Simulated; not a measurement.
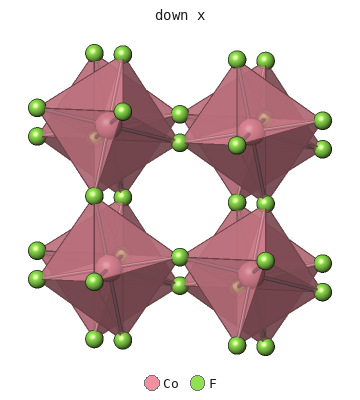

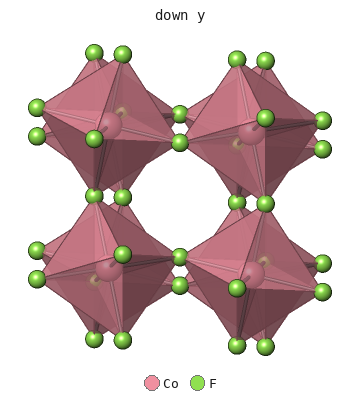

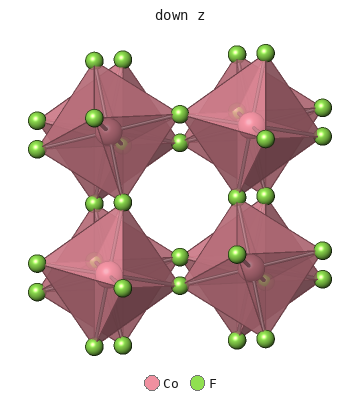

Blocks of 2 × 2 × 2 octahedra, seen down the three pseudocubic axes x, y and z (centre-to-centre directions).

The compound is CoF₃, taken as a calculation's input that goes back to an entry of the Crystallography Open Database (an earlier step may have relaxed or displaced it).

Q: Which atoms centre the octahedra, which link them, and which fill the cavities?

A: Co at the centres, F at the shared corners, nothing in the cavities: a perovskite-type framework of corner-sharing octahedra with the large cavities empty (ReO3 type).

Q: How are the octahedra tilted about each axis, and what is the Glazer symbol?

A: About x: out of phase, 11.0°; about y: out of phase, 11.0°; about z: out of phase, 11.0°. Glazer symbol a⁻a⁻a⁻ (angles are the components of the best-fitting rigid rotation, averaged over the octahedra).

Q: What are the Co–F–Co angles?

A: Along x: 149.1°; along y: 149.1°; along z: 149.1°.

Q: Which space group does the whole structure have?

A: R-3c (No. 167).

The PBE single point behind this (8 atoms in its input) took 3.6 min (wall time) on one thread of Intel Xeon Platinum 8375C (Ice Lake), with a peak memory of 1.9 GiB. The command was `dft run input.yaml --threads 1 --pin off --max-ram 2560MiB --backend cpu --events-out ev --progress --plain --runs-dir out`. The host was shared, and the program was a development build.
